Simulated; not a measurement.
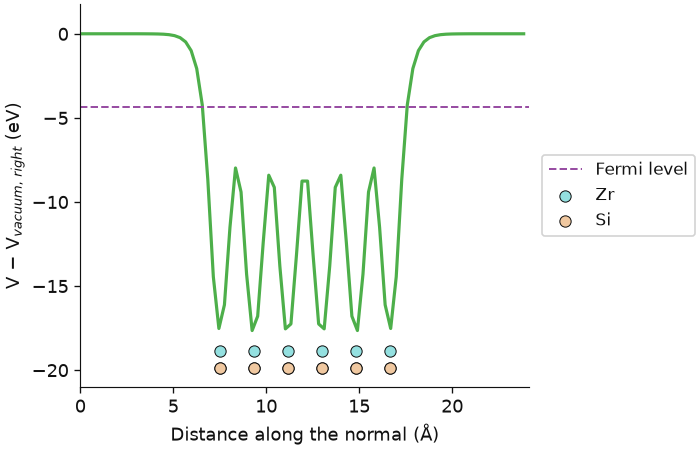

Plane-averaged electrostatic potential energy of an electron across the slab; circles at the bottom mark the heights of the atoms. System: a (001) slab cut from ZrSi2 (Cmcm), unrelaxed, ended by ZrSi₂ planes, 18 atoms in the cell. Method: DFT PBEsol, scalar-relativistic, plane waves, PAW, no spin polarisation, 10×5×1 k mesh, 420 eV cutoff.

The work function is 4.33 eV, the same on both faces. The two vacuum levels agree, so the slab has no net dipole along its normal. The outermost atoms are 9.1 Å apart, which leaves 15.0 Å of vacuum in a cell 24.1 Å high.

The atoms aren't at rest in this cell (largest force 1.3 eV/Å), so the relaxed material can differ.

Timing: the PBEsol single point behind this (18 atoms in its input) took 2.3 min of wall time on 2 threads of Arm Neoverse V1, with a peak memory of 1.4 GiB. The host was shared, and the program was a development build.
